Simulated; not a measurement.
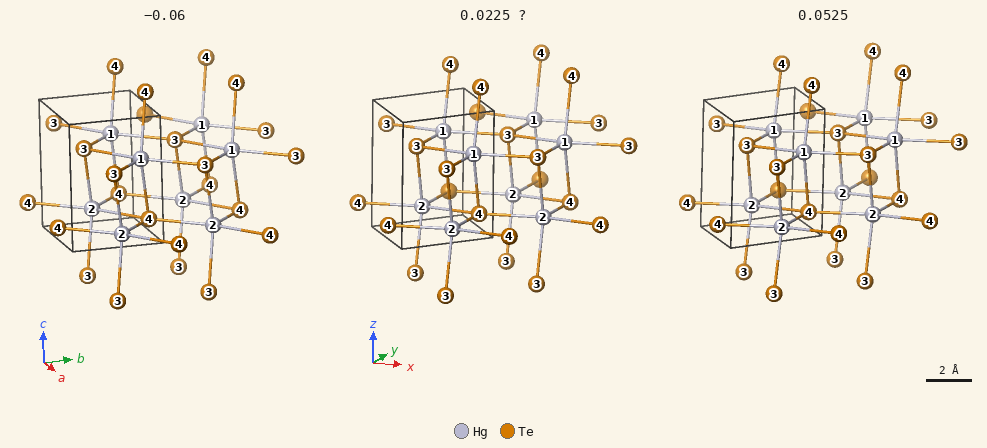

Crystalline HgTe (Cmcm): the cell is strained in shear in the xz plane, with the atoms kept at their fractional coordinates. x, y and z are the Cartesian axes of the input. Style: ball-and-stick. Shown: the cell of the calculation, repeated 2 × 2 × 1 with one cell outlined, slightly off an axis.

All numbers below come from DFT PBE, scalar-relativistic, plane waves, PAW. Set-up: plane-wave cutoff 420 eV; k-point mesh 10 × 10 × 8; occupations gaussian; smearing width 0.15 eV; no spin polarisation. Energies (free energies at the smearing named) are counted from the relaxed crystal.

| engineering shear strain | energy change (meV/atom) |
| --- | --- |
| −0.0600 | 4.84 |
| −0.0300 | 1.21 |
| 0.0000 | 0.00 |
| 0.0075 | 0.08 |
| 0.0150 | 0.30 |
| 0.0225 | ? |
| 0.0375 | 1.89 |
| 0.0450 | 2.72 |
| 0.0525 | 3.71 |

Question: One row is withheld. What is its energy?

Answer: A straight line between the two neighbours gives 0.83 meV/atom. A cubic through the four nearest rows (0.0075, 0.0150, 0.0375, 0.0450) gives, with Lagrange weights, (−0.3000)(0.08) + (1.0000)(0.30) + (0.5000)(1.89) + (−0.2000)(2.72) = 0.68 meV/atom. The calculation gives 0.68 meV/atom, so the cubic is right to the digits shown and the straight line 0.15 meV/atom too high, as the curve bends upwards here.

The whole profile:

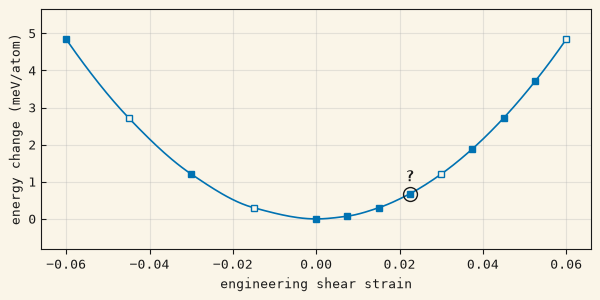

Cost: 9 of the runs behind this (PBE single point; inputs of 4 atoms) took 17 to 27 s of wall time each (median 19 s), on one thread of AMD EPYC 9R45 (Zen 5). Launch command: `dft run input.yaml --threads 1 --pin off --max-ram 2560MiB --backend cpu --events-out ev --progress --plain --runs-dir out`. The hosts were shared, so the times are rough. The program was a development build.
